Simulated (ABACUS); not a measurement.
## Single-point calculation, with input and output: Ga₂O₃ (part 2 of 3)

Continued. System: Ga₂O₃ (10 atoms in the cell). Method: Kohn-Sham DFT of a periodic cell, PBE, PseudoDojo NC SR 0.4.1 PBE standard, no spin polarisation (ABACUS 3.10.1); cutoff 1142.88 eV, 9×9×5 k-mesh, fermi-dirac of 0.05 eV. The structure derives from an entry of the Crystallography Open Database.

Geometry of the input (Å; fractional positions):
```
6.1070  -1.5186  0.0000
6.1070  1.5186  0.0000
-1.3860  0.0000  5.6300
Ga 0.3413  0.3413  0.6860
Ga 0.6587  0.6587  0.3140
Ga 0.9095  0.9095  0.2054
Ga 0.0905  0.0905  0.7946
O  0.5041  0.5041  0.7434
O  0.4959  0.4959  0.2566
O  0.8267  0.8267  0.4368
O  0.1733  0.1733  0.5632
O  0.8355  0.8355  0.8902
O  0.1645  0.1645  0.1098
```

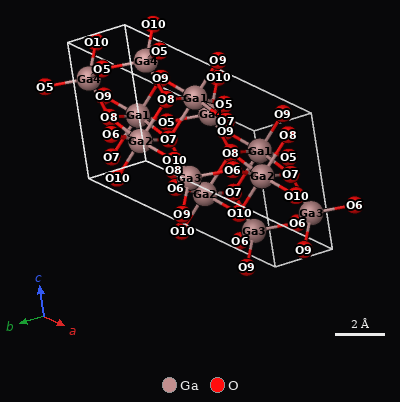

The structure as given in the input (ball-and-stick view of the cell 2 times as large as that of the calculation, set on its symmetry axes, seen at an oblique angle; bonded neighbours outside the cell are drawn too; atoms are numbered from 1 in the order of the input).

**What the program printed, continued**
```
----------------------------------------------------------

 PW ALGORITHM --------------- ION=   1  ELEC=   6--------------------------------

 Density error is 1.32879343149e-05
                          Error Threshold = 1.14498908642e-07
----------------------------------------------------------
     Energy           Rydberg                 eV
----------------------------------------------------------
 E_KohnSham     -810.6069083712      -11028.8727920120
 E_Harris       -810.5952023384      -11028.7135232658
 E_Fermi        0.7605869066         10.3483157534
----------------------------------------------------------

 PW ALGORITHM --------------- ION=   1  ELEC=   7--------------------------------

 Density error is 2.7147264476e-06
                          Error Threshold = 1.50999253578e-08
----------------------------------------------------------
     Energy           Rydberg                 eV
----------------------------------------------------------
 E_KohnSham     -810.6069110920      -11028.8728290312
 E_Harris       -810.5913947460      -11028.6617183133
 E_Fermi        0.7608751421         10.3522373987
----------------------------------------------------------

 PW ALGORITHM --------------- ION=   1  ELEC=   8--------------------------------

 Density error is 3.79042329399e-07
                          Error Threshold = 3.08491641773e-09
----------------------------------------------------------
     Energy           Rydberg                 eV
----------------------------------------------------------
 E_KohnSham     -810.6069111399      -11028.8728296818
 E_Harris       -810.6027482105      -11028.8161901222
 E_Fermi        0.7608894284         10.3524317735
----------------------------------------------------------

 PW ALGORITHM --------------- ION=   1  ELEC=   9--------------------------------

 Density error is 1.76076012826e-08
                          Error Threshold = 4.30729919772e-10
----------------------------------------------------------
     Energy           Rydberg                 eV
----------------------------------------------------------
 E_KohnSham     -810.6069111948      -11028.8728304290
 E_Harris       -810.6073917652      -11028.8793689250
 E_Fermi        0.7609020213         10.3526031100
----------------------------------------------------------

 PW ALGORITHM --------------- ION=   1  ELEC=  10--------------------------------

 Density error is 2.79911559747e-09
                          Error Threshold = 2.00086378211e-11
----------------------------------------------------------
     Energy           Rydberg                 eV
----------------------------------------------------------
 E_KohnSham     -810.6069111983      -11028.8728304772
 E_KS(sigma->0) -810.6069111983      -11028.8728304772
 E_Harris       -810.6071221921      -11028.8757011946
 E_band         -1.5501465142        -21.0908253285
 E_one_elec     -256.1286876039      -3484.8095726746
 E_Hartree      209.9381979883       2856.3557204933
 E_xc           -218.7056281688      -2975.6427277647
 E_Ewald        -545.7107934140      -7424.7762505312
 E_entropy(-TS) -0.0000000000        -0.0000000000
 E_descf        0.0000000000         0.0000000000
 E_exx          0.0000000000         0.0000000000
 E_Fermi        0.7609079611         10.3526839239
----------------------------------------------------------

 charge density convergence is achieved
 final etot is -11028.87283 eV
 EFERMI = 10.352683924 eV

 STATE ENERGY(eV) AND OCCUPATIONS    NSPIN == 1
 1/29 kpoint (Cartesian) = 0.0000 0.0000 0.0000 (9163 pws)
       1       -9.83353     0.00493827
       2       -8.68999     0.00493827
       3       -8.65421     0.00493827
       4       -8.53234     0.00493827
       5       -8.05311     0.00493827
       6       -8.04970     0.00493827
       7       -4.01401     0.00493827
       8       -3.97609     0.00493827
       9       -3.97085     0.00493827
      10       -3.91618     0.00493827
      11       -3.80321     0.00493827
      12       -3.78570     0.00493827
      13       -3.78568     0.00493827
      14       -3.77213     0.00493827
      15       -3.71532     0.00493827
      16       -3.60614     0.00493827
      17       -3.59399     0.00493827
      18       -3.58612     0.00493827
      19       -3.54304     0.00493827
      20       -3.53588     0.00493827
      21       -3.53278     0.00493827
      22       -3.50534     0.00493827
      23       -3.47921     0.00493827
      24       -3.36717     0.00493827
      25       -3.19691     0.00493827
      26       -3.15700     0.00493827
      27        2.05258     0.00493827
      28        3.13626     0.00493827
      29        4.30301     0.00493827
      30        4.88971     0.00493827
      31        5.53077     0.00493827
      32        6.37388     0.00493827
      33        6.48937     0.00493827
      34        6.84789     0.00493827
      35        7.07830     0.00493827
      36        7.13474     0.00493827
      37        7.40731     0.00493827
      38        7.46497     0.00493827
      39        8.07147     0.00493827
      40        8.36425     0.00493827
      41        8.39676     0.00493827
      42        8.57962     0.00493827
      43        8.76681     0.00493827
      44        9.02871     0.00493827
      45        11.5198    3.60141e-13
      46        14.8027    1.10019e-41
      47        15.8306    1.29592e-50
      48        15.8625    6.85874e-51
      49        16.8918    7.85580e-60
      50        17.8459    4.06174e-68
      51        18.4749    1.39600e-73
      52        18.5768    1.81820e-74
      53        20.3590        0.00000

 2/29 kpoint (Cartesian) = 0.0090970 -0.036585 0.0022395 (9158 pws)
       1       -9.73725      0.0197531
       2       -8.66326      0.0197531
       3       -8.64563      0.0197531
       4       -8.46564      0.0197531
       5       -8.05849      0.0197531
       6       -8.05169      0.0197531
       7       -4.00888      0.0197531
       8       -3.97344      0.0197531
       9       -3.94048      0.0197531
      10       -3.88880      0.0197531
      11       -3.81655      0.0197531
      12       -3.80564      0.0197531
      13       -3.76892      0.0197531
      14       -3.75295      0.0197531
      15       -3.70219      0.0197531
      16       -3.65771      0.0197531
      17       -3.64190      0.0197531
      18       -3.58157      0.0197531
      19       -3.55704      0.0197531
      20       -3.51922      0.0197531
      21       -3.51115      0.0197531
      22       -3.43270      0.0197531
      23       -3.40394      0.0197531
      24       -3.32236      0.0197531
      25       -3.23440      0.0197531
      26       -3.06128      0.0197531
      27        2.11549      0.0197531
      28        3.14746      0.0197531
      29        4.00867      0.0197531
      30        4.87738      0.0197531
      31        5.37883      0.0197531
      32        6.17227      0.0197531
      33        6.53075      0.0197531
      34        6.60514      0.0197531
      35        6.95791      0.0197531
      36        7.05928      0.0197531
      37        7.38974      0.0197531
      38        7.42105      0.0197531
      39        7.61826      0.0197531
      40        8.05678      0.0197531
      41        8.20349      0.0197531
      42        8.51969      0.0197531
      43        8.69853      0.0197531
      44        9.02643      0.0197531
      45        12.2075    1.53149e-18
      46        15.0243    5.22485e-43
      47        16.0408    7.75118e-52
      48        16.2621    9.26234e-54
      49        17.2791    1.36097e-62
      50        17.8346    2.03401e-67
      51        18.4999    3.38504e-73
      52        18.8911    1.35612e-76
      53        20.2194    3.92629e-88

 3/29 kpoint (Cartesian) = 0.018194 -0.073169 0.0044790 (9172 pws)
       1       -9.47132      0.0197531
       2       -8.62326      0.0197531
       3       -8.55625      0.0197531
       4       -8.35074      0.0197531
       5       -8.06919      0.0197531
       6       -8.05688      0.0197531
       7       -3.95994      0.0197531
       8       -3.95054      0.0197531
       9       -3.87562      0.0197531
      10       -3.85205      0.0197531
      11       -3.83153      0.0197531
      12       -3.82483      0.0197531
      13       -3.74252      0.0197531
      14       -3.71647      0.0197531
      15       -3.70774      0.0197531
      16       -3.68229      0.0197531
      17       -3.65918      0.0197531
      18       -3.58163      0.0197531
      19       -3.57127      0.0197531
      20       -3.52945      0.0197531
      21       -3.50609      0.0197531
      22       -3.38869      0.0197531
      23       -3.27829      0.0197531
      24       -3.16568      0.0197531
      25       -3.13216      0.0197531
      26       -2.92558      0.0197531
      27        2.26210      0.0197531
      28        3.09743      0.0197531
      29        3.40695      0.0197531
      30        4.38401      0.0197531
      31        5.40252      0.0197531
      32        5.82767      0.0197531
      33        5.84745      0.0197531
      34        6.13422      0.0197531
      35        6.45740      0.0197531
      36        6.94428      0.0197531
      37        7.01241      0.0197531
      38        7.15419      0.0197531
      39        7.55347      0.0197531
      40        7.90157      0.0197531
      41        8.02589      0.0197531
      42        8.34718      0.0197531
      43        8.56794      0.0197531
      44        9.01034      0.0197531
      45        13.5008    8.94917e-30
      46        15.3726    4.93092e-46
      47        16.1095    1.96078e-52
      48        17.0929    5.63209e-61
      49        17.4847    2.22616e-64
      50        18.2190    9.31867e-71
      51        18.7418    2.68497e-75
      52        19.4323    2.69811e-81
      53        19.5693    1.74352e-82

 4/29 kpoint (Cartesian) = 0.027291 -0.10975 0.0067185 (9157 pws)
       1       -9.10723      0.0197531
       2       -8.55720      0.0197531
       3       -8.45502      0.0197531
       4       -8.29471      0.0197531
       5       -8.06830      0.0197531
       6       -8.06143      0.0197531
       7       -3.91797      0.0197531
       8       -3.87095      0.0197531
       9       -3.85712      0.0197531
      10       -3.84060      0.0197531
      11       -3.80683      0.0197531
      12       -3.78666      0.0197531
      13       -3.75189      0.0197531
      14       -3.74355      0.0197531
      15       -3.69051      0.0197531
      16       -3.66381      0.0197531
      17       -3.65623      0.0197531
      18       -3.55155      0.0197531
      19       -3.54330      0.0197531
      20       -3.52382      0.0197531
      21       -3.49952      0.0197531
      22       -3.42342      0.0197531
      23       -3.16030      0.0197531
      24       -3.04911      0.0197531
      25       -2.89827      0.0197531
      26       -2.78095      0.0197531
      27        2.36061      0.0197531
      28        2.74953      0.0197531
      29        2.93056      0.0197531
      30        3.99368      0.0197531
      31        4.58259      0.0197531
      32        5.38691      0.0197531
      33        5.51370      0.0197531
      34        5.61199      0.0197531
      35        6.33106      0.0197531
      36        6.43742      0.0197531
      37        6.66109      0.0197531
      38        7.10902      0.0197531
      39        7.81751      0.0197531
      40        7.85759      0.0197531
      41        8.05495      0.0197531
      42        8.31123      0.0197531
      43        8.44080      0.0197531
      44        8.97182      0.0197531
      45        14.8183    3.21997e-41
      46        15.2377    7.33000e-45
      47        15.9021    1.24101e-50
      48        16.8367    9.45788e-59
      49        17.9925    8.64146e-69
      50        18.3405    8.21434e-72
      51        18.5230    2.13317e-73
      52        19.2372    1.33470e-79
      53        19.7547    4.27521e-84

 5/29 kpoint (Cartesian) = 0.036388 -0.14634 0.0089580 (9148 pws)
       1       -8.77520      0.0197531
       2       -8.51487      0.0197531
       3       -8.41431      0.0197531
       4       -8.32333      0.0197531
       5       -8.06375      0.0197531
       6       -8.05679      0.0197531
       7       -3.88406      0.0197531
       8       -3.87366      0.0197531
       9       -3.84297      0.0197531
      10       -3.82685      0.0197531
      11       -3.81815      0.0197531
      12       -3.77410      0.0197531
      13       -3.73461      0.0197531
      14       -3.70110      0.0197531
      15       -3.68162      0.0197531
      16       -3.67178      0.0197531
      17       -3.60022      0.0197531
      18       -3.52441      0.0197531
      19       -3.50674      0.0197531
      20       -3.50050      0.0197531
      21       -3.49024      0.0197531
      22       -3.45343      0.0197531
      23       -3.14067      0.0197531
      24       -3.00595      0.0197531
      25       -2.71095      0.0197531
      26       -2.66542      0.0197531
      27        2.23889      0.0197531
      28        2.52241      0.0197531
      29        2.76674      0.0197531
      30        3.58903      0.0197531
      31        4.04890      0.0197531
      32        4.95971      0.0197531
      33        5.44316      0.0197531
      34        5.65812      0.0197531
      35        5.90916      0.0197531
      36        6.06973      0.0197531
      37        6.90929      0.0197531
      38        7.09020      0.0197531
      39        7.61417      0.0197531
      40        7.77839      0.0197531
      41        8.25975      0.0197531
      42        8.33535      0.0197531
      43        8.54813      0.0197531
      44        8.93044      0.0197531
      45        14.8336    2.36973e-41
      46        15.6539    1.77883e-48
      47        16.0470    6.84370e-52
      48        16.6230    6.79746e-57
      49        17.4060    1.07464e-63
      50        17.7058    2.67375e-66
      51        19.0263    9.07129e-78
      52        19.3931    5.90856e-81
      53        20.3517    2.78904e-89

 6/29 kpoint (Cartesian) = 0.018194 0.0000 0.0044790 (9160 pws)
       1       -9.81071     0.00987654
       2       -8.76544     0.00987654
       3       -8.68447     0.00987654
       4       -8.45267     0.00987654
       5       -8.05643     0.00987654
       6       -8.04819     0.00987654
       7       -4.01505     0.00987654
       8       -3.97711     0.00987654
       9       -3.97074     0.00987654
      10       -3.91619     0.00987654
      11       -3.80544     0.00987654
      12       -3.78730     0.00987654
      13       -3.78376     0.00987654
      14       -3.77083     0.00987654
      15       -3.71968     0.00987654
      16       -3.61518     0.00987654
      17       -3.60617     0.00987654
      18       -3.59402     0.00987654
      19       -3.55771     0.00987654
      20       -3.53171     0.00987654
      21       -3.52581     0.00987654
      22       -3.48412     0.00987654
      23       -3.47870     0.00987654
      24       -3.37792     0.00987654
      25       -3.30725     0.00987654
      26       -2.99626     0.00987654
      27        2.05615     0.00987654
      28        3.10722     0.00987654
      29        4.22309     0.00987654
      30        5.03908     0.00987654
      31        5.58135     0.00987654
      32        6.22731     0.00987654
      33        6.59701     0.00987654
      34        6.66215     0.00987654
      35        7.13704     0.00987654
      36        7.19460     0.00987654
      37        7.28255     0.00987654
      38        7.69264     0.00987654
      39        8.04474     0.00987654
      40        8.36232     0.00987654
      41        8.39667     0.00987654
      42        8.53182     0.00987654
      43        8.63413     0.00987654
      44        9.01514     0.00987654
      45        11.7214    1.27566e-14
      46        14.7734    3.95365e-41
      47        15.6664    6.92354e-49
      48        15.9097    5.33238e-51
      49        16.9141    1.00648e-59
      50        17.7509    5.42449e-67
      51        18.3890    1.55668e-72
      52        18.7224    1.97938e-75
      53        20.3405    1.74309e-89

[... levels at 23 further k points ...]

------------------------------------------------------------------------------------------
 TOTAL-FORCE (eV/Angstrom)
------------------------------------------------------------------------------------------
                       Ga1         0.0121529323         0.0000000000        -0.0805973937
                       Ga2        -0.0121529323         0.0000000000         0.0805973937
                       Ga3        -0.1148186979         0.0000000000        -0.0525643151
                       Ga4         0.1148186979         0.0000000000         0.0525643151
                        O1        -0.1686341366         0.0000000000        -0.0433933362
                        O2         0.1686341366         0.0000000000         0.0433933362
                        O3         0.0118374998         0.0000000000         0.0560343784
                        O4        -0.0118374998         0.0000000000        -0.0560343784
                        O5        -0.1896074434         0.0000000000         0.0761760394
                        O6         0.1896074434         0.0000000000        -0.0761760394
------------------------------------------------------------------------------------------

----------------------------------------------------------------
 TOTAL-STRESS (KBAR)
----------------------------------------------------------------
        89.6954717520        -0.0000000000         1.3092040363
        -0.0000000000        98.6314619894         0.0000000000
         1.3092040363        -0.0000000000        87.1739637722
----------------------------------------------------------------
 TOTAL-PRESSURE: 91.833633 KBAR

 --------------------------------------------
 !FINAL_ETOT_IS -11028.8728304771957482 eV
 --------------------------------------------
```

**Standard output**
```
ABACUS v3.10.1

               Atomic-orbital Based Ab-initio Computation at UStc

%%%%%%%%%%%%%%%%%%%%%%%%%%%%%%%%%%%%%%%%%%%%%%%%%%%%%%%%%%%%%%%%%%%%%%%%%%%%%%%%%%%%%%%%%%%%%%%%%%%%%%%%%
 Warning: the number of valence electrons in pseudopotential > 3 for Ga: [Ar] 3d10 4s2 4p1
 Pseudopotentials with additional electrons can yield (more) accurate outcomes, but may be less efficient.
 If you're confident that your chosen pseudopotential is appropriate, you can safely ignore this warning.
%%%%%%%%%%%%%%%%%%%%%%%%%%%%%%%%%%%%%%%%%%%%%%%%%%%%%%%%%%%%%%%%%%%%%%%%%%%%%%%%%%%%%%%%%%%%%%%%%%%%%%%%%

 UNIFORM GRID DIM        : 72 * 72 * 64
 UNIFORM GRID DIM(BIG)   : 72 * 72 * 64
 ---------------------------------------------------------
 Self-consistent calculations for electrons
 ---------------------------------------------------------
 SPIN    KPOINTS         PROCESSORS  THREADS
 1       115             4           4
 ---------------------------------------------------------
 Use plane wave basis
 ---------------------------------------------------------
 ELEMENT NATOM       XC
 Ga      4
 O       6
 ---------------------------------------------------------
 Initial plane wave basis and FFT box
 ---------------------------------------------------------
 -------------------------------------------
 SELF-CONSISTENT :
```

Launch command: `OMP_NUM_THREADS=1 mpirun -np 4 abacus > log`.
